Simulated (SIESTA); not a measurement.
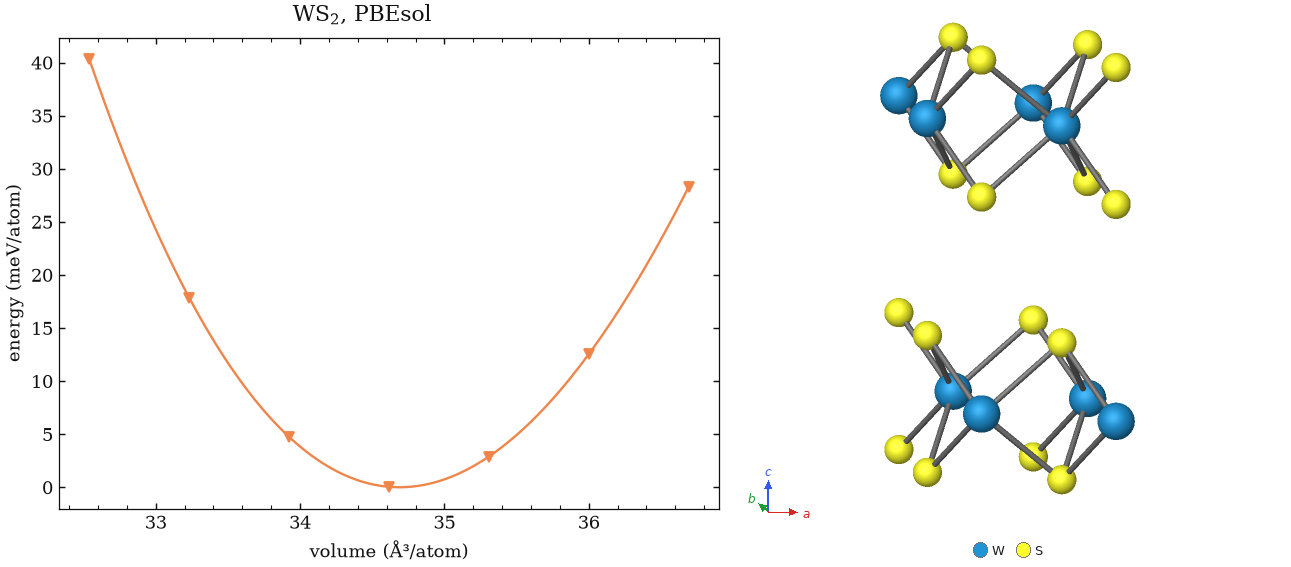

The plot gives the computed energy against volume for WS₂, space group P-3m1 (No. 164). The slab (repeated in the plane, vacuum cut away) is drawn beside the plot.

The given structure:
```
CELL_PARAMETERS angstrom
3.18321 0.00000 0.00000
-1.59160 2.75674 0.00000
0.00000 0.00000 23.66876
ATOMIC_POSITIONS crystal
W 0.66667 0.33333 0.36268
W 0.33333 0.66667 0.63732
S 0.66667 0.33333 0.70318
S 0.33333 0.66667 0.42856
S 0.66667 0.33333 0.57144
S 0.33333 0.66667 0.29682
```

How it was computed, with SIESTA 5.4.2: DFT in numerical atomic orbitals with pseudopotentials, no spin polarisation; energies at scaled volumes of the given cell, shape and fractions fixed, counted from the fit's minimum, third-order Birch-Murnaghan fit. Level: PBEsol.

k mesh 8×8×2; occupations Fermi–Dirac; smearing width 0.05 eV; potentials PseudoDojo 0.4 standard, converted to PSML, two zetas on semicore shells; program settings basis DZP, mesh cutoff 800 Ry.

This calculation gives: equilibrium volume 34.69 Å³/atom and bulk modulus 86.6 GPa.

Now the level changes from PBEsol to LDA. Predict the effect.

The equilibrium volume falls from 34.69 to 34.02 Å³/atom (−1.9 %) and the bulk modulus rises from 86.6 to 90.6 GPa (+4.6 %).

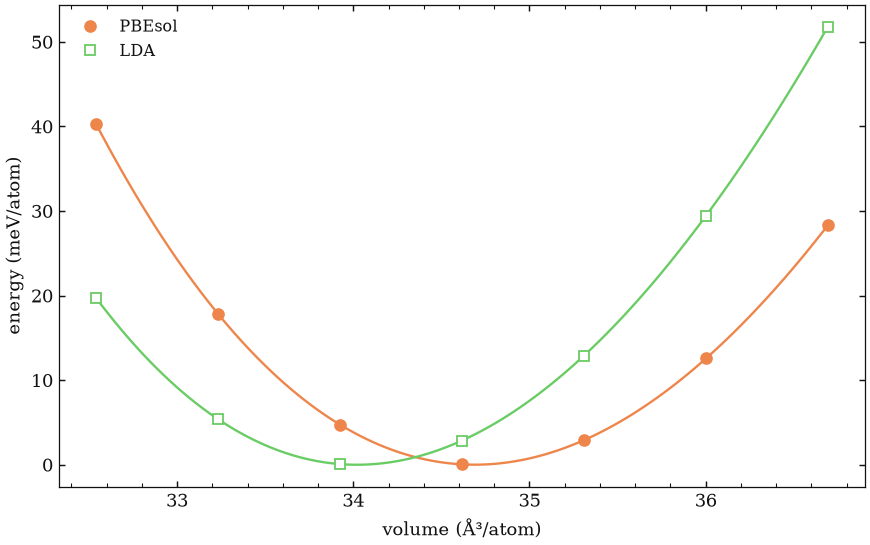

The two results together.

For both, limits of the calculation: mulliken charges mean little with such far-reaching orbitals; short basis over semicore shells; the atomic fractions, and in a volume scan the shape, are frozen while scaling, which makes layered, chain and framework solids too stiff.

V0 and the bulk modulus come from third-order Birch–Murnaghan fits.

Wall times with 6 atoms in the input: PBEsol single point (7 runs), 67 to 78 s each; LDA single point (7 runs), 74 to 86 s each; PBEsol equation of state, 8.6 min; LDA equation of state, 9.2 min. They ran on one thread of Arm Neoverse V1 or Arm Neoverse V2. Each time covers all that its run computed. The hosts were shared, so the times are rough.
